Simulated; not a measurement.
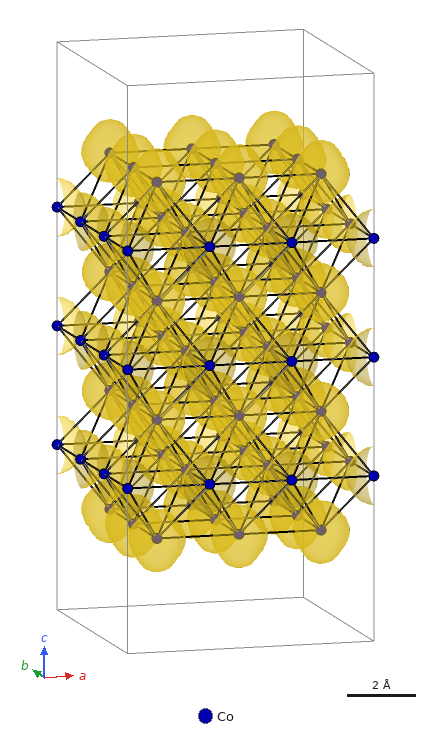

*Co (slab). Isosurfaces of the spin density at +0.1 (yellow) and −0.1 e/Å³ (cyan), seen slightly off an axis. Sticks mark near contacts.*

Not relaxed (largest force 0.7 eV/Å); spin-polarised.

Level of theory: Kohn-Sham DFT of a periodic cell, PBE, JTH PAW.

The density is the valence pseudo-density of a PAW calculation; it isn't the true density close to the nuclei.

Which atoms carry the moments, and with what signs?

Answer. The largest spin moments sit on Co: +1.9 μB (×2) and +1.8 μB (×5) in one cell of 7 atoms: parallel moments (a ferromagnetic arrangement) in this solution. The cell of the calculation (7 atoms) carries 12.4 μB of net spin moment. Only one sign reaches the isovalue.

Time and hardware: the PBE single point behind this (7 atoms in its input) took 70 s of wall time on 4 threads of Intel Xeon Platinum 8488C (Sapphire Rapids), with a peak memory of 3.1 GiB. The host was shared, and the program was a development build.
